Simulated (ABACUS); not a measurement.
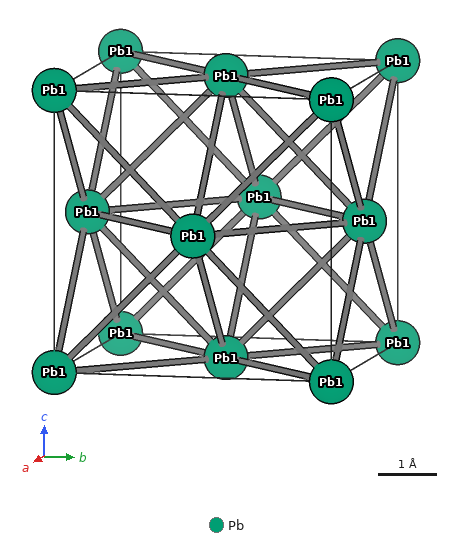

Figure 1. The structure as given in the input (ball-and-stick view of the cell 4 times as large as that of the calculation, set on its symmetry axes, seen slightly off an axis; atoms are numbered from 1 in the order of the input). Near neighbours in the crystal (not all of them lie inside the picture): Pb has 12 Pb at 3.50 Å.

## Geometry relaxation of Pb (part 1 of 2)

System: Pb (1 atom in the cell).
Method: Kohn-Sham DFT of a periodic cell, rPW86PBE, SG15 ONCV 1.2 PBE, no spin polarisation (ABACUS 3.10.1).

The structure derives from an entry of the Crystallography Open Database.

### Input file
```
INPUT_PARAMETERS
suffix              Pb
calculation         cell-relax
basis_type          pw
pseudo_dir          ./
symmetry            1
dft_functional      GGA_X_RPW86+GGA_C_PBE
ecutwfc             63
pseudo_rcut         10
nspin               1
nbands              11
ks_solver           dav
smearing_method     fd
smearing_sigma      0.00367493
scf_thr             1e-08
scf_nmax            100
mixing_type         broyden
mixing_beta         0.7
cal_force           1
cal_stress          1
relax_nmax          60
force_thr_ev        0.02
relax_method        cg
out_stru            1
stress_thr          0.5
kpar                4
```

### File STRU
```
ATOMIC_SPECIES
Pb 207.2000 Pb_ONCV_PBE-1.2.upf

LATTICE_CONSTANT
1.8897261246

LATTICE_VECTORS
0.0000000000 2.4750200000 2.4750200000
2.4750200000 0.0000000000 2.4750200000
2.4750200000 2.4750200000 0.0000000000

ATOMIC_POSITIONS
Direct

Pb
0.0
1
0.0000000000 0.0000000000 0.0000000000 1 1 1
```

### File KPT
```
K_POINTS
0
Gamma
7 7 7 0 0 0
```

Hardware: 4 threads of AMD EPYC (Zen 4), 16 GiB of memory available, shared host.

Run as:
```bash
OMP_NUM_THREADS=1 mpirun -np 4 abacus > log
```

### The program's output
```
ABACUS v3.10.1

               Atomic-orbital Based Ab-initio Computation at UStc

 ------------------------------------------------------------------------------------

 READING GENERAL INFORMATION
                           global_out_dir = OUT.Pb/
                           global_in_card = INPUT
                               pseudo_dir = ./
                              orbital_dir =
                                    DSIZE = 4
                                    GSIZE = 1

 READING UNITCELL INFORMATION
                                    ntype = 1
                  lattice constant (Bohr) = 1.88973
              lattice constant (Angstrom) = 1

 READING ATOM TYPE 1
                               atom label = Pb
                      L=0, number of zeta = 1
                      L=1, number of zeta = 1
                      L=2, number of zeta = 1
             number of atom for this type = 1

                        TOTAL ATOM NUMBER = 1
DIRECT COORDINATES
    atom                   x                   y                   z     mag                  vx                  vy                  vz
taud_Pb1            0.0000000000        0.0000000000        0.0000000000  0.0000        0.0000000000        0.0000000000        0.0000000000

                          Volume (Bohr^3) = 204.627
                             Volume (A^3) = 30.3225

 Lattice vectors: (Cartesian coordinate: in unit of a_0)
                   +0            +2.47502            +2.47502
             +2.47502                  +0            +2.47502
             +2.47502            +2.47502                  +0
 Reciprocal vectors: (Cartesian coordinate: in unit of 2 pi/a_0)
            -0.202019           +0.202019           +0.202019
            +0.202019           -0.202019           +0.202019
            +0.202019           +0.202019           -0.202019
 The esolver type has been set to : ksdft_pw

                PAO radial cut off (Bohr) = 10

 Read in pseudopotential file is Pb_ONCV_PBE-1.2.upf
                     pseudopotential type = NC
          exchange-correlation functional = PBE
                 nonlocal core correction = 0
                        valence electrons = 14
                                     lmax = 3
                           number of zeta = 0
                     number of projectors = 8
                           L of projector = 0
                           L of projector = 0
                           L of projector = 1
                           L of projector = 1
                           L of projector = 2
                           L of projector = 2
                           L of projector = 3
                           L of projector = 3
 XC functional updated to : GGA_X_RPW86+GGA_C_PBE
          exchange-correlation functional = GGA_X_RPW86+GGA_C_PBE
     initial pseudo atomic orbital number = 0

 SETUP THE ELECTRONS NUMBER
            electron number of element Pb = 14
      total electron number of element Pb = 14
            AUTOSET number of electrons:  = 14
                           occupied bands = 7
                                   NBANDS = 11
                                   NLOCAL = 9

%%%%%%%%%%%%%%%%%%%%%%%%%%%%%%%%%%%%%%%%%%%%%%%%%%%%%%%%%%%%%%%%%%%%%%%%%%%%%%%%%%%%%%%%%%%%%%%%%%%%%%%%%%
 Warning: the number of valence electrons in pseudopotential > 4 for Pb: [Xe] 4f14 5d10 6s2 6p2
 Pseudopotentials with additional electrons can yield (more) accurate outcomes, but may be less efficient.
 If you're confident that your chosen pseudopotential is appropriate, you can safely ignore this warning.
%%%%%%%%%%%%%%%%%%%%%%%%%%%%%%%%%%%%%%%%%%%%%%%%%%%%%%%%%%%%%%%%%%%%%%%%%%%%%%%%%%%%%%%%%%%%%%%%%%%%%%%%%%

 SETUP THE PLANE WAVE BASIS
 energy cutoff for charge/potential (unit:Ry) = 252
            fft grid for charge/potential = [ 36, 36, 36 ]
                        fft grid division = [ 1, 1, 1 ]
        big fft grid for charge/potential = [ 36, 36, 36 ]
                                     nbxx = 46656
                                     nrxx = 46656

 SETUP PLANE WAVES FOR CHARGE/POTENTIAL
                    number of plane waves = 13803
                         number of sticks = 757

 PARALLEL PW FOR CHARGE/POTENTIAL
     PROC   COLUMNS(POT)             PW
        1            757          13803
 --------------- sum -------------------
        1            757          13803
                            number of |g| = 188
                                  max |g| = 22.6912
                                  min |g| = 0

----------- Double Check Mixing Parameters Begin ------------
mixing_type: broyden
mixing_beta: 0.7
mixing_gg0: 1
mixing_gg0_min: 0.1
mixing_ndim: 8
----------- Double Check Mixing Parameters End ------------

 LATTICE VECTORS: (CARTESIAN COORDINATE: IN UNIT OF A0)
                   +0            +2.47502            +2.47502
             +2.47502                  +0            +2.47502
             +2.47502            +2.47502                  +0
                       right hand lattice = 1
                                   NORM_A = 3.50021
                                   NORM_B = 3.50021
                                   NORM_C = 3.50021
                           ALPHA (DEGREE) = 60
                           BETA  (DEGREE) = 60
                           GAMMA (DEGREE) = 60

 The lattice vectors have been changed (STRU_SIMPLE.cif)

(for optimal symmetric configuration:)
                             BRAVAIS TYPE = 3
                     BRAVAIS LATTICE NAME = 03. Cubic F (face-centered)
                                    ibrav = 3
                                    IBRAV = 3
                                  BRAVAIS = FACE CENTERED CUBIC
                       LATTICE CONSTANT A = 4.95004
Original cell was already a primitive cell.
                        ROTATION MATRICES = 48
              PURE POINT GROUP OPERATIONS = 48
                   SPACE GROUP OPERATIONS = 48
                              POINT GROUP = O_h
               POINT GROUP IN SPACE GROUP = O_h

 SETUP K-POINTS
                                    nspin = 1
                   Input type of k points = Monkhorst-Pack(Gamma)
                                   nkstot = 343
                       right hand lattice = 1
(for reciprocal lattice: )
                             BRAVAIS TYPE = 2
                     BRAVAIS LATTICE NAME = 02. Cubic I (body-centered)
                                    ibrav = 2
                       right hand lattice = 1
(for k-lattice: )
                             BRAVAIS TYPE = 2
                     BRAVAIS LATTICE NAME = 02. Cubic I (body-centered)
                                    ibrav = 2
                       right hand lattice = 1
                        ROTATION MATRICES = 48
                               nkstot_ibz = 20
K-POINTS REDUCTION ACCORDING TO SYMMETRY
     IBZ    DIRECT_X    DIRECT_Y    DIRECT_Z  WEIGHT  ibz2bz
       1  0.00000000  0.00000000  0.00000000  0.0029       0
       2  0.14285714  0.14285714  0.14285714  0.0233       1
       3  0.28571429  0.28571429  0.28571429  0.0233       2
       4  0.42857143  0.42857143  0.42857143  0.0233       3
       5  0.14285714  0.14285714  0.00000000  0.0175       8
       6  0.28571429  0.14285714  0.28571429  0.0700       9
       7  0.42857143  0.28571429  0.42857143  0.0700      10
       8 -0.42857143  0.42857143  0.42857143  0.0700      11
       9  0.42857143  0.28571429  0.28571429  0.0700      12
      10  0.28571429  0.14285714  0.14285714  0.0350      13
      11  0.28571429  0.28571429  0.00000000  0.0175      16
      12  0.42857143  0.42857143  0.14285714  0.0700      17
      13 -0.28571429  0.42857143  0.42857143  0.0700      18
      14 -0.42857143  0.28571429  0.28571429  0.0350      19
      15  0.42857143  0.42857143  0.00000000  0.0175      24
      16 -0.14285714  0.42857143  0.42857143  0.0350      25
      17  0.42857143  0.28571429  0.14285714  0.0700      66
      18 -0.42857143  0.42857143  0.28571429  0.1399      67
      19 -0.42857143  0.42857143  0.14285714  0.0700      74
      20 -0.28571429  0.42857143  0.28571429  0.0700      75

                               nkstot now = 20
[... K-POINTS DIRECT COORDINATES: 20 rows ...]

           k-point number in this process = 5
       minimum distributed K point number = 5
[... stars of the k points ...]

[... K-POINTS CARTESIAN COORDINATES: 5 rows ...]

[... K-POINTS DIRECT COORDINATES: 5 rows ...]

 SETUP PLANE WAVES FOR WAVE FUNCTIONS
     energy cutoff for wavefunc (unit:Ry) = 63
              fft grid for wave functions = [ 36, 36, 36 ]
                    number of plane waves = 2085
                         number of sticks = 211

 PARALLEL PW FOR WAVE FUNCTIONS
     PROC   COLUMNS(POT)             PW
        1            211           2085
 --------------- sum -------------------
        1            211           2085

 SETUP NONLOCAL PSEUDOPOTENTIALS IN PLANE WAVE BASIS
 Pb non-local projectors:
 projector 1 L=0
 projector 2 L=0
 projector 3 L=1
 projector 4 L=1
 projector 5 L=2
 projector 6 L=2
 projector 7 L=3
 projector 8 L=3
      TOTAL NUMBER OF NONLOCAL PROJECTORS = 32

 Init Non-Local PseudoPotential table :
 Init Non-Local-Pseudopotential done.

                                     npwx = 1759

 -------------------------------------------
 STEP OF RELAXATION : 1
 -------------------------------------------
                                 init_chg = atomic

 PW ALGORITHM --------------- ION=   1  ELEC=   1--------------------------------
 Notice: Threshold on eigenvalues was too large.
 hsover_error=0.14 > DRHO=0.005102
 Origin diag ethr = 0.01
 New diag ethr = 3.64429e-05

 Density error is 0.00512230204843
                          Error Threshold = 3.64428927832e-05
----------------------------------------------------------
     Energy           Rydberg                 eV
----------------------------------------------------------
 E_KohnSham     -113.0763663526      -1538.4828915308
 E_Harris       -113.5831769647      -1545.3784036624
 E_Fermi        0.9139646945         12.4351276156
----------------------------------------------------------

 PW ALGORITHM --------------- ION=   1  ELEC=   2--------------------------------

 Density error is 9.33416644455e-05
                          Error Threshold = 3.65878717745e-05
----------------------------------------------------------
     Energy           Rydberg                 eV
----------------------------------------------------------
 E_KohnSham     -113.0773676449      -1538.4965148119
 E_Harris       -113.0915724834      -1538.6897815539
 E_Fermi        0.9085086014         12.3608936605
----------------------------------------------------------

 PW ALGORITHM --------------- ION=   1  ELEC=   3--------------------------------

 Density error is 1.23442257235e-05
                          Error Threshold = 6.66726174611e-07
----------------------------------------------------------
     Energy           Rydberg                 eV
----------------------------------------------------------
 E_KohnSham     -113.0773784514      -1538.4966618410
 E_Harris       -113.0829579493      -1538.5725748050
 E_Fermi        0.9079361539         12.3531051134
----------------------------------------------------------

 PW ALGORITHM --------------- ION=   1  ELEC=   4--------------------------------

 Density error is 1.46181339815e-07
                          Error Threshold = 8.81730408819e-08
----------------------------------------------------------
     Energy           Rydberg                 eV
----------------------------------------------------------
 E_KohnSham     -113.0773797573      -1538.4966796089
 E_Harris       -113.0779369766      -1538.5042609660
 E_Fermi        0.9076207737         12.3488141461
----------------------------------------------------------

 PW ALGORITHM --------------- ION=   1  ELEC=   5--------------------------------

 Density error is 1.24464151171e-08
                          Error Threshold = 1.04415242725e-09
----------------------------------------------------------
     Energy           Rydberg                 eV
----------------------------------------------------------
 E_KohnSham     -113.0773798066      -1538.4966802804
 E_Harris       -113.0770195023      -1538.4917780885
 E_Fermi        0.9076313734         12.3489583613
----------------------------------------------------------

 PW ALGORITHM --------------- ION=   1  ELEC=   6--------------------------------

 Density error is 5.90711449075e-10
                          Error Threshold = 8.89029651218e-11
----------------------------------------------------------
     Energy           Rydberg                 eV
----------------------------------------------------------
 E_KohnSham     -113.0773798089      -1538.4966803113
 E_KS(sigma->0) -113.0772548351      -1538.4949799557
 E_Harris       -113.0772796247      -1538.4953172348
 E_band         -1.3206790343        -17.9687600955
 E_one_elec     -22.6237490738       -307.8118975260
 E_Hartree      19.8555750698        270.1489580155
 E_xc           -14.2418358149       -193.7701170631
 E_Ewald        -96.0671200424       -1307.0602230265
 E_entropy(-TS) -0.0002499476        -0.0034007112
 E_descf        0.0000000000         0.0000000000
 E_exx          0.0000000000         0.0000000000
 E_Fermi        0.9076303097         12.3489438888
----------------------------------------------------------

 charge density convergence is achieved
 final etot is -1538.4966803 eV
 EFERMI = 12.348943889 eV

 STATE ENERGY(eV) AND OCCUPATIONS    NSPIN == 1
[... levels at 5 further k points ...]

------------------------------------------------------------------------------------------
 TOTAL-FORCE (eV/Angstrom)
```
